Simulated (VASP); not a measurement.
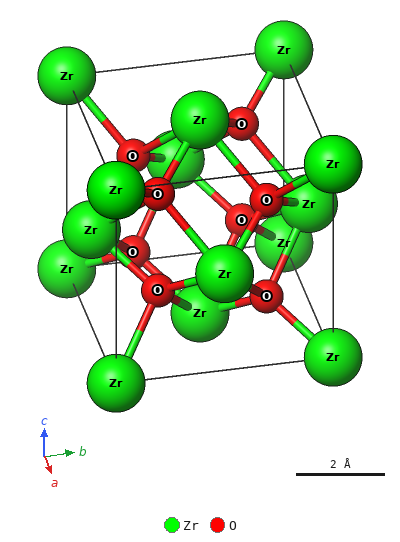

The input geometry (ball-and-stick view of the cell of the calculation, seen at an oblique angle). An atom can appear more than once, as a periodic image. Near neighbours in the periodic cell (some may lie outside the picture): Zr has 8 O at 2.09 to 2.39 Å; O has 4 Zr at 2.09 to 2.39 Å.

**Molecular dynamics of ZrO$_{2}$ (part 1 of 7)**

System: ZrO$_{2}$ (P4₂/nmc, 12 atoms in the cell).
Method: Kohn-Sham DFT of a periodic cell, PBEsol, VASP PAW PBE potentials, recommended, no spin polarisation (VASP 6.6.1).

The structure derives from an entry of the Crystallography Open Database. It belongs to a series of runs on one base structure; here: dynamics from the start.

OSZICAR:
```
N       E                     dE             d eps       ncg     rms          rms(c)
DAV:   1     0.939573286502E+03    0.93957E+03   -0.54577E+04   912   0.172E+03
DAV:   2    -0.600899223621E+02   -0.99966E+03   -0.96680E+03  1098   0.473E+02
DAV:   3    -0.137495293537E+03   -0.77405E+02   -0.77005E+02  1207   0.126E+02
DAV:   4    -0.142355145246E+03   -0.48599E+01   -0.48557E+01  1391   0.256E+01
DAV:   5    -0.142569489397E+03   -0.21434E+00   -0.21433E+00  1200   0.405E+00    0.508E+01
DAV:   6    -0.119989172374E+03    0.22580E+02   -0.12588E+02  1147   0.503E+01    0.222E+01
DAV:   7    -0.119912153387E+03    0.77019E-01   -0.82148E+00  1231   0.119E+01    0.120E+01
DAV:   8    -0.119797743655E+03    0.11441E+00   -0.73047E-01  1037   0.460E+00    0.110E+00
DAV:   9    -0.119795385383E+03    0.23583E-02   -0.12472E-01  1094   0.133E+00    0.692E-01
DAV:  10    -0.119796454611E+03   -0.10692E-02   -0.35657E-02  1068   0.101E+00    0.318E-01
DAV:  11    -0.119796232595E+03    0.22202E-03   -0.79654E-03  1004   0.421E-01    0.189E-01
DAV:  12    -0.119796048854E+03    0.18374E-03   -0.11622E-03  1045   0.155E-01    0.374E-02
DAV:  13    -0.119796057104E+03   -0.82501E-05   -0.71937E-05  1056   0.402E-02
      1 T=  1971. E= -.11673954E+03 F= -.11979606E+03 E0= -.11979603E+03  EK= 0.30565E+01 SP= 0.00E+00 SK= 0.00E+00
       N       E                     dE             d eps       ncg     rms          rms(c)
DAV:   1    -0.119751382645E+03    0.44666E-01   -0.18514E+01   914   0.198E+01    0.676E-01
DAV:   2    -0.119779490042E+03   -0.28107E-01   -0.31945E-01  1088   0.251E+00    0.409E-01
DAV:   3    -0.119777963453E+03    0.15266E-02   -0.13053E-02  1432   0.450E-01    0.242E-01
DAV:   4    -0.119777131765E+03    0.83169E-03   -0.37843E-03  1040   0.319E-01    0.525E-02
DAV:   5    -0.119777168087E+03   -0.36322E-04   -0.64173E-04  1032   0.122E-01    0.382E-02
DAV:   6    -0.119777168939E+03   -0.85185E-06   -0.67247E-05   952   0.343E-02
      2 T=  1849. E= -.11690977E+03 F= -.11977717E+03 E0= -.11977714E+03  EK= 0.28674E+01 SP= 0.00E+00 SK= 0.00E+00
       N       E                     dE             d eps       ncg     rms          rms(c)
DAV:   1    -0.119724236280E+03    0.52932E-01   -0.65952E-01   920   0.599E+00    0.233E-01
DAV:   2    -0.119732671841E+03   -0.84356E-02   -0.88315E-02   952   0.133E+00    0.136E-01
DAV:   3    -0.119732664954E+03    0.68869E-05   -0.25657E-03  1464   0.196E-01    0.903E-02
DAV:   4    -0.119732563381E+03    0.10157E-03   -0.42093E-04  1088   0.108E-01    0.398E-02
DAV:   5    -0.119732554297E+03    0.90840E-05   -0.65075E-05   944   0.448E-02
      3 T=  1686. E= -.11711751E+03 F= -.11973255E+03 E0= -.11973252E+03  EK= 0.26150E+01 SP= 0.00E+00 SK= 0.00E+00
       N       E                     dE             d eps       ncg     rms          rms(c)
DAV:   1    -0.119653405709E+03    0.79158E-01   -0.56370E-01  1049   0.580E+00    0.248E-01
DAV:   2    -0.119660900310E+03   -0.74946E-02   -0.77966E-02   960   0.127E+00    0.174E-01
DAV:   3    -0.119660853173E+03    0.47137E-04   -0.20868E-03  1440   0.180E-01    0.126E-01
DAV:   4    -0.119660720805E+03    0.13237E-03   -0.48733E-04  1072   0.120E-01    0.468E-02
DAV:   5    -0.119660715912E+03    0.48928E-05   -0.10293E-04   984   0.534E-02    0.163E-02
DAV:   6    -0.119660717008E+03   -0.10957E-05   -0.10243E-05   488   0.158E-02
      4 T=  1634. E= -.11712640E+03 F= -.11966072E+03 E0= -.11966068E+03  EK= 0.25343E+01 SP= 0.00E+00 SK= 0.00E+00
       N       E                     dE             d eps       ncg     rms          rms(c)
DAV:   1    -0.119553872776E+03    0.10684E+00   -0.64902E-01   980   0.600E+00    0.223E-01
DAV:   2    -0.119561336747E+03   -0.74640E-02   -0.78498E-02   968   0.129E+00    0.144E-01
DAV:   3    -0.119561273461E+03    0.63286E-04   -0.21807E-03  1384   0.186E-01    0.993E-02
DAV:   4    -0.119561135020E+03    0.13844E-03   -0.53785E-04  1088   0.119E-01    0.401E-02
DAV:   5    -0.119561123782E+03    0.11238E-04   -0.87275E-05   984   0.494E-02    0.208E-02
DAV:   6    -0.119561122435E+03    0.13476E-05   -0.26516E-05   704   0.257E-02
      5 T=  1752. E= -.11684317E+03 F= -.11956112E+03 E0= -.11956109E+03  EK= 0.27180E+01 SP= 0.00E+00 SK= 0.00E+00
       N       E                     dE             d eps       ncg     rms          rms(c)
DAV:   1    -0.119421755563E+03    0.13937E+00   -0.72315E-01   923   0.637E+00    0.245E-01
DAV:   2    -0.119430276023E+03   -0.85205E-02   -0.88896E-02  1000   0.136E+00    0.161E-01
DAV:   3    -0.119430189562E+03    0.86461E-04   -0.25547E-03  1440   0.203E-01    0.112E-01
DAV:   4    -0.119430053180E+03    0.13638E-03   -0.66266E-04  1104   0.134E-01    0.562E-02
DAV:   5    -0.119430033806E+03    0.19374E-04   -0.97845E-05  1024   0.515E-02    0.316E-02
DAV:   6    -0.119430031474E+03    0.23327E-05   -0.63624E-05   848   0.390E-02
      6 T=  1799. E= -.11664007E+03 F= -.11943003E+03 E0= -.11942999E+03  EK= 0.27900E+01 SP= 0.00E+00 SK= 0.00E+00
       N       E                     dE             d eps       ncg     rms          rms(c)
DAV:   1    -0.119267664412E+03    0.16237E+00   -0.66556E-01   937   0.611E+00    0.261E-01
DAV:   2    -0.119275554700E+03   -0.78903E-02   -0.83488E-02   992   0.134E+00    0.178E-01
DAV:   3    -0.119275411841E+03    0.14286E-03   -0.22795E-03  1360   0.209E-01    0.124E-01
DAV:   4    -0.119275281324E+03    0.13052E-03   -0.88402E-04  1088   0.154E-01    0.556E-02
DAV:   5    -0.119275266272E+03    0.15052E-04   -0.13095E-04  1048   0.612E-02    0.318E-02
DAV:   6    -0.119275265403E+03    0.86881E-06   -0.66076E-05   864   0.389E-02
      7 T=  1597. E= -.11679865E+03 F= -.11927527E+03 E0= -.11927522E+03  EK= 0.24766E+01 SP= 0.00E+00 SK= 0.00E+00
       N       E                     dE             d eps       ncg     rms          rms(c)
DAV:   1    -0.119101219915E+03    0.17405E+00   -0.61070E-01  1036   0.573E+00    0.214E-01
DAV:   2    -0.119108427051E+03   -0.72071E-02   -0.75422E-02   992   0.126E+00    0.145E-01
DAV:   3    -0.119108338516E+03    0.88535E-04   -0.20858E-03  1368   0.184E-01    0.968E-02
DAV:   4    -0.119108224471E+03    0.11405E-03   -0.43785E-04  1072   0.102E-01    0.460E-02
DAV:   5    -0.119108215683E+03    0.87872E-05   -0.70073E-05   960   0.447E-02
      8 T=  1411. E= -.11691952E+03 F= -.11910822E+03 E0= -.11910817E+03  EK= 0.21887E+01 SP= 0.00E+00 SK= 0.00E+00
       N       E                     dE             d eps       ncg     rms          rms(c)
DAV:   1    -0.118924202379E+03    0.18402E+00   -0.62240E-01   920   0.548E+00    0.230E-01
DAV:   2    -0.118930130771E+03   -0.59284E-02   -0.61852E-02   968   0.114E+00    0.146E-01
DAV:   3    -0.118930090126E+03    0.40645E-04   -0.16886E-03  1432   0.165E-01    0.105E-01
DAV:   4    -0.118929983186E+03    0.10694E-03   -0.46363E-04  1080   0.119E-01    0.371E-02
DAV:   5    -0.118929978986E+03    0.42004E-05   -0.84818E-05   992   0.509E-02
      9 T=  1227. E= -.11702665E+03 F= -.11892998E+03 E0= -.11892993E+03  EK= 0.19033E+01 SP= 0.00E+00 SK= 0.00E+00
       N       E                     dE             d eps       ncg     rms          rms(c)
DAV:   1    -0.118739812622E+03    0.19017E+00   -0.59715E-01   996   0.521E+00    0.219E-01
DAV:   2    -0.118745336167E+03   -0.55235E-02   -0.57779E-02   982   0.111E+00    0.131E-01
DAV:   3    -0.118745309203E+03    0.26964E-04   -0.16114E-03  1432   0.157E-01    0.927E-02
DAV:   4    -0.118745204758E+03    0.10444E-03   -0.33549E-04  1048   0.100E-01    0.278E-02
DAV:   5    -0.118745204127E+03    0.63188E-06   -0.65572E-05   944   0.416E-02
     10 T=  1056. E= -.11710767E+03 F= -.11874520E+03 E0= -.11874515E+03  EK= 0.16375E+01 SP= 0.00E+00 SK= 0.00E+00
       N       E                     dE             d eps       ncg     rms          rms(c)
DAV:   1    -0.118568850519E+03    0.17635E+00   -0.67150E-01   960   0.524E+00    0.203E-01
DAV:   2    -0.118573835479E+03   -0.49850E-02   -0.52347E-02  1024   0.104E+00    0.135E-01
DAV:   3    -0.118573770153E+03    0.65326E-04   -0.13863E-03  1392   0.151E-01    0.954E-02
DAV:   4    -0.118573656250E+03    0.11390E-03   -0.48318E-04  1096   0.117E-01    0.293E-02
DAV:   5    -0.118573654189E+03    0.20617E-05   -0.91756E-05   968   0.509E-02
     11 T=   919. E= -.11714834E+03 F= -.11857365E+03 E0= -.11857359E+03  EK= 0.14253E+01 SP= 0.00E+00 SK= 0.00E+00
       N       E                     dE             d eps       ncg     rms          rms(c)
DAV:   1    -0.118423122645E+03    0.15053E+00   -0.46445E-01   946   0.466E+00    0.175E-01
DAV:   2    -0.118427335079E+03   -0.42124E-02   -0.43924E-02   968   0.969E-01    0.116E-01
DAV:   3    -0.118427322511E+03    0.12568E-04   -0.12766E-03  1432   0.139E-01    0.825E-02
DAV:   4    -0.118427239141E+03    0.83370E-04   -0.28741E-04  1056   0.933E-02    0.285E-02
DAV:   5    -0.118427236500E+03    0.26413E-05   -0.54647E-05   944   0.381E-02
     12 T=   820. E= -.11715514E+03 F= -.11842724E+03 E0= -.11842717E+03  EK= 0.12721E+01 SP= 0.00E+00 SK= 0.00E+00
       N       E                     dE             d eps       ncg     rms          rms(c)
DAV:   1    -0.118287439732E+03    0.13980E+00   -0.74339E-01   992   0.525E+00    0.213E-01
DAV:   2    -0.118292010751E+03   -0.45710E-02   -0.48393E-02  1048   0.101E+00    0.136E-01
DAV:   3    -0.118291972535E+03    0.38217E-04   -0.14194E-03  1416   0.151E-01    0.950E-02
DAV:   4    -0.118291880746E+03    0.91789E-04   -0.51001E-04  1072   0.121E-01    0.288E-02
DAV:   5    -0.118291875341E+03    0.54050E-05   -0.83177E-05   944   0.497E-02
     13 T=   810. E= -.11703558E+03 F= -.11829188E+03 E0= -.11829180E+03  EK= 0.12563E+01 SP= 0.00E+00 SK= 0.00E+00
       N       E                     dE             d eps       ncg     rms          rms(c)
DAV:   1    -0.118192412605E+03    0.99468E-01   -0.13666E+00   912   0.640E+00    0.313E-01
DAV:   2    -0.118197742766E+03   -0.53302E-02   -0.57543E-02  1056   0.108E+00    0.199E-01
DAV:   3    -0.118197644157E+03    0.98609E-04   -0.20111E-03  1440   0.186E-01    0.132E-01
DAV:   4    -0.118197523786E+03    0.12037E-03   -0.45228E-04  1056   0.117E-01    0.246E-02
DAV:   5    -0.118197529979E+03   -0.61925E-05   -0.85272E-05   920   0.451E-02
     14 T=   785. E= -.11697920E+03 F= -.11819753E+03 E0= -.11819745E+03  EK= 0.12183E+01 SP= 0.00E+00 SK= 0.00E+00
       N       E                     dE             d eps       ncg     rms          rms(c)
DAV:   1    -0.118147688743E+03    0.49835E-01   -0.93960E-01   912   0.550E+00    0.220E-01
DAV:   2    -0.118152039774E+03   -0.43510E-02   -0.46301E-02  1016   0.978E-01    0.131E-01
DAV:   3    -0.118152014472E+03    0.25302E-04   -0.15385E-03  1464   0.152E-01    0.895E-02
DAV:   4    -0.118151920131E+03    0.94341E-04   -0.36867E-04  1048   0.103E-01    0.208E-02
DAV:   5    -0.118151922296E+03   -0.21645E-05   -0.64258E-05   920   0.405E-02
     15 T=   739. E= -.11700514E+03 F= -.11815192E+03 E0= -.11815184E+03  EK= 0.11468E+01 SP= 0.00E+00 SK= 0.00E+00
       N       E                     dE             d eps       ncg     rms          rms(c)
DAV:   1    -0.118107124880E+03    0.44795E-01   -0.44007E-01  1016   0.441E+00    0.167E-01
DAV:   2    -0.118110625661E+03   -0.35008E-02   -0.36588E-02   960   0.884E-01    0.111E-01
DAV:   3    -0.118110603529E+03    0.22132E-04   -0.10692E-03  1424   0.128E-01    0.784E-02
DAV:   4    -0.118110522969E+03    0.80560E-04   -0.32348E-04  1056   0.100E-01    0.238E-02
DAV:   5    -0.118110522355E+03    0.61388E-06   -0.53894E-05   896   0.393E-02
     16 T=   778. E= -.11690403E+03 F= -.11811052E+03 E0= -.11811044E+03  EK= 0.12065E+01 SP= 0.00E+00 SK= 0.00E+00
       N       E                     dE             d eps       ncg     rms          rms(c)
DAV:   1    -0.118096049719E+03    0.14473E-01   -0.73692E-01   936   0.525E+00    0.218E-01
DAV:   2    -0.118100275757E+03   -0.42260E-02   -0.44990E-02  1040   0.976E-01    0.133E-01
DAV:   3    -0.118100236046E+03    0.39711E-04   -0.14033E-03  1424   0.149E-01    0.909E-02
DAV:   4    -0.118100144192E+03    0.91854E-04   -0.34965E-04  1064   0.104E-01    0.245E-02
DAV:   5    -0.118100144645E+03   -0.45247E-06   -0.63956E-05   936   0.413E-02
     17 T=   916. E= -.11667945E+03 F= -.11810014E+03 E0= -.11810006E+03  EK= 0.14207E+01 SP= 0.00E+00 SK= 0.00E+00
       N       E                     dE             d eps       ncg     rms          rms(c)
DAV:   1    -0.118091293422E+03    0.88508E-02   -0.63440E-01   928   0.532E+00    0.179E-01
DAV:   2    -0.118096296174E+03   -0.50028E-02   -0.52205E-02   952   0.106E+00    0.109E-01
DAV:   3    -0.118096290741E+03    0.54327E-05   -0.14795E-03  1440   0.146E-01    0.752E-02
DAV:   4    -0.118096191960E+03    0.98782E-04   -0.25879E-04  1056   0.887E-02    0.250E-02
DAV:   5    -0.118096189392E+03    0.25676E-05   -0.58135E-05   944   0.379E-02
     18 T=   960. E= -.11660760E+03 F= -.11809619E+03 E0= -.11809611E+03  EK= 0.14886E+01 SP= 0.00E+00 SK= 0.00E+00
       N       E                     dE             d eps       ncg     rms          rms(c)
DAV:   1    -0.118154018898E+03   -0.57827E-01   -0.86702E-01   912   0.574E+00    0.244E-01
DAV:   2    -0.118158799193E+03   -0.47803E-02   -0.51430E-02  1048   0.106E+00    0.159E-01
DAV:   3    -0.118158763826E+03    0.35367E-04   -0.17650E-03  1424   0.166E-01    0.108E-01
DAV:   4    -0.118158650646E+03    0.11318E-03   -0.50696E-04  1056   0.123E-01    0.251E-02
DAV:   5    -0.118158650307E+03    0.33906E-06   -0.86523E-05   936   0.494E-02
     19 T=   963. E= -.11666442E+03 F= -.11815865E+03 E0= -.11815857E+03  EK= 0.14942E+01 SP= 0.00E+00 SK= 0.00E+00
       N       E                     dE             d eps       ncg     rms          rms(c)
DAV:   1    -0.118220407464E+03   -0.61757E-01   -0.26759E-01   912   0.451E+00    0.179E-01
DAV:   2    -0.118224103178E+03   -0.36957E-02   -0.38867E-02   965   0.942E-01    0.127E-01
DAV:   3    -0.118224092200E+03    0.10978E-04   -0.11361E-03  1392   0.136E-01    0.897E-02
DAV:   4    -0.118224035830E+03    0.56370E-04   -0.28987E-04  1104   0.979E-02    0.384E-02
DAV:   5    -0.118224029254E+03    0.65755E-05   -0.52828E-05   952   0.395E-02
     20 T=  1093. E= -.11652855E+03 F= -.11822403E+03 E0= -.11822395E+03  EK= 0.16955E+01 SP= 0.00E+00 SK= 0.00E+00
       N       E                     dE             d eps       ncg     rms          rms(c)
DAV:   1    -0.118300116218E+03   -0.76080E-01   -0.43342E-01   937   0.517E+00    0.183E-01
DAV:   2    -0.118305248029E+03   -0.51318E-02   -0.53681E-02   991   0.109E+00    0.121E-01
DAV:   3    -0.118305246699E+03    0.13294E-05   -0.16931E-03  1416   0.159E-01    0.834E-02
DAV:   4    -0.118305159066E+03    0.87634E-04   -0.26882E-04  1104   0.900E-02    0.357E-02
DAV:   5    -0.118305150734E+03    0.83319E-05   -0.56403E-05   976   0.398E-02
     21 T=  1262. E= -.11634753E+03 F= -.11830515E+03 E0= -.11830508E+03  EK= 0.19576E+01 SP= 0.00E+00 SK= 0.00E+00
       N       E                     dE             d eps       ncg     rms          rms(c)
DAV:   1    -0.118380719863E+03   -0.75561E-01   -0.48783E-01  1046   0.536E+00    0.189E-01
DAV:   2    -0.118386026060E+03   -0.53062E-02   -0.55137E-02  1000   0.110E+00    0.131E-01
DAV:   3    -0.118385995299E+03    0.30761E-04   -0.15552E-03  1384   0.154E-01    0.940E-02
DAV:   4    -0.118385887627E+03    0.10767E-03   -0.40630E-04  1064   0.111E-01    0.334E-02
DAV:   5    -0.118385884323E+03    0.33034E-05   -0.72627E-05   936   0.467E-02
     22 T=  1324. E= -.11633192E+03 F= -.11838588E+03 E0= -.11838581E+03  EK= 0.20540E+01 SP= 0.00E+00 SK= 0.00E+00
       N       E                     dE             d eps       ncg     rms          rms(c)
DAV:   1    -0.118447872959E+03   -0.61985E-01   -0.39218E-01   914   0.528E+00    0.190E-01
DAV:   2    -0.118453073150E+03   -0.52002E-02   -0.54797E-02   975   0.111E+00    0.124E-01
DAV:   3    -0.118453060222E+03    0.12928E-04   -0.15173E-03  1424   0.153E-01    0.885E-02
DAV:   4    -0.118452968068E+03    0.92154E-04   -0.27232E-04  1064   0.907E-02    0.313E-02
DAV:   5    -0.118452963610E+03    0.44577E-05   -0.56185E-05   960   0.397E-02
     23 T=  1359. E= -.11634441E+03 F= -.11845296E+03 E0= -.11845290E+03  EK= 0.21086E+01 SP= 0.00E+00 SK= 0.00E+00
       N       E                     dE             d eps       ncg     rms          rms(c)
DAV:   1    -0.118513495572E+03   -0.60528E-01   -0.78043E-01   912   0.607E+00    0.229E-01
DAV:   2    -0.118519524438E+03   -0.60289E-02   -0.63147E-02  1040   0.115E+00    0.142E-01
DAV:   3    -0.118519495877E+03    0.28561E-04   -0.20099E-03  1440   0.174E-01    0.997E-02
DAV:   4    -0.118519354313E+03    0.14156E-03   -0.50460E-04  1064   0.127E-01    0.312E-02
DAV:   5    -0.118519352275E+03    0.20374E-05   -0.92877E-05   984   0.509E-02
     24 T=  1494. E= -.11620201E+03 F= -.11851935E+03 E0= -.11851929E+03  EK= 0.23173E+01 SP= 0.00E+00 SK= 0.00E+00
       N       E                     dE             d eps       ncg     rms          rms(c)
DAV:   1    -0.118547259655E+03   -0.27905E-01   -0.74385E-01   913   0.635E+00    0.302E-01
DAV:   2    -0.118554015431E+03   -0.67558E-02   -0.71831E-02  1032   0.128E+00    0.213E-01
DAV:   3    -0.118553907136E+03    0.10830E-03   -0.20417E-03  1424   0.192E-01    0.152E-01
DAV:   4    -0.118553793116E+03    0.11402E-03   -0.72852E-04  1064   0.149E-01    0.438E-02
DAV:   5    -0.118553786902E+03    0.62133E-05   -0.14767E-04   968   0.709E-02    0.162E-02
DAV:   6    -0.118553788690E+03   -0.17878E-05   -0.19622E-05   648   0.208E-02
     25 T=  1615. E= -.11604846E+03 F= -.11855379E+03 E0= -.11855372E+03  EK= 0.25053E+01 SP= 0.00E+00 SK= 0.00E+00
       N       E                     dE             d eps       ncg     rms          rms(c)
DAV:   1    -0.118575828678E+03   -0.22042E-01   -0.63303E-01   945   0.619E+00    0.259E-01
DAV:   2    -0.118582742810E+03   -0.69141E-02   -0.72541E-02  1040   0.128E+00    0.188E-01
DAV:   3    -0.118582677138E+03    0.65672E-04   -0.19363E-03  1408   0.181E-01    0.133E-01
DAV:   4    -0.118582551930E+03    0.12521E-03   -0.61845E-04  1064   0.140E-01    0.415E-02
DAV:   5    -0.118582548067E+03    0.38628E-05   -0.11402E-04  1000   0.608E-02    0.170E-02
DAV:   6    -0.118582549547E+03   -0.14798E-05   -0.18605E-05   624   0.205E-02
     26 T=  1578. E= -.11613468E+03 F= -.11858255E+03 E0= -.11858248E+03  EK= 0.24479E+01 SP= 0.00E+00 SK= 0.00E+00
       N       E                     dE             d eps       ncg     rms          rms(c)
DAV:   1    -0.118586914819E+03   -0.43668E-02   -0.53383E-01   917   0.580E+00    0.227E-01
DAV:   2    -0.118592582926E+03   -0.56681E-02   -0.59517E-02   999   0.114E+00    0.141E-01
DAV:   3    -0.118592546095E+03    0.36831E-04   -0.17463E-03  1432   0.170E-01    0.100E-01
```

Time and hardware: the PBEsol dynamics run behind this (12 atoms in its input) took 13 min of wall time on one MPI rank of Intel Xeon Platinum 8488C (Sapphire Rapids). Command: `mpirun -np 1 vasp_std > vasp.out`. The host was shared with other jobs, which can slow a run.
